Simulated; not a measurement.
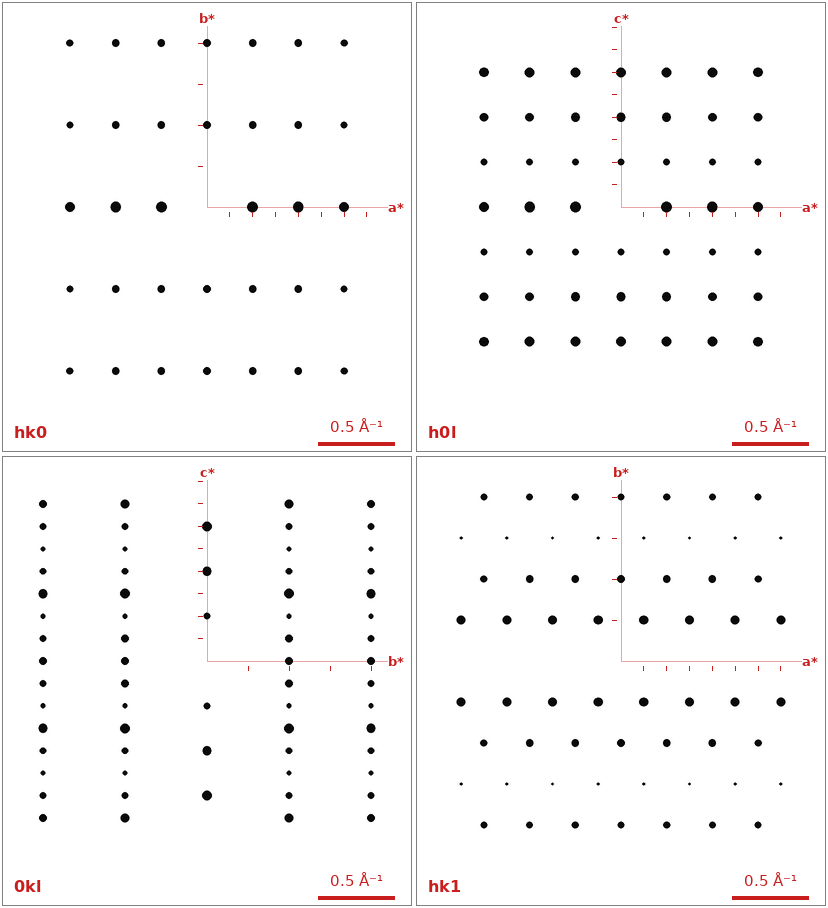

Four undistorted layers of reciprocal space, calculated for a single crystal (neutrons, kinematic |F|², B = 0.5 Å²). Tick marks count the reciprocal lattice steps of the conventional cell along each axis.

Q: What cell do the layers give?

A: a* = 0.152, b* = 0.273, c* = 0.149 Å⁻¹; the cell is orthorhombic with a = 6.57 Å, b = 3.66 Å, c = 6.69 Å.

Q: Which reflection conditions do the layers show?

A: Reflections are present only under these conditions. hkl: h + k = 2n; hk0: h = 2n, k = 2n; h0l: h = 2n, l = 2n; 0kl: k = 2n; h00: h = 2n; 0k0: k = 2n; 00l: l = 2n. The lattice is C-centred (C).

Q: Which space groups fit?

A: The intensities have Laue symmetry mmm (the hk0 layer shows 2mm, hk1 shows 2mm). With these conditions the candidates are C2ce (No. 41), Cmce (No. 64) (symbols for these axes; some are non-standard settings). Diffraction geometry alone does not choose among them; the structure has Cmce. The compound is F. Structure: coordinates from a relaxation with the program, DFT PBEsol, scalar-relativistic, plane waves, PAW.

The PBEsol cell relaxation behind this (4 atoms in its input) took 63 s of wall time on one thread (processor not recorded). The program was a development build.
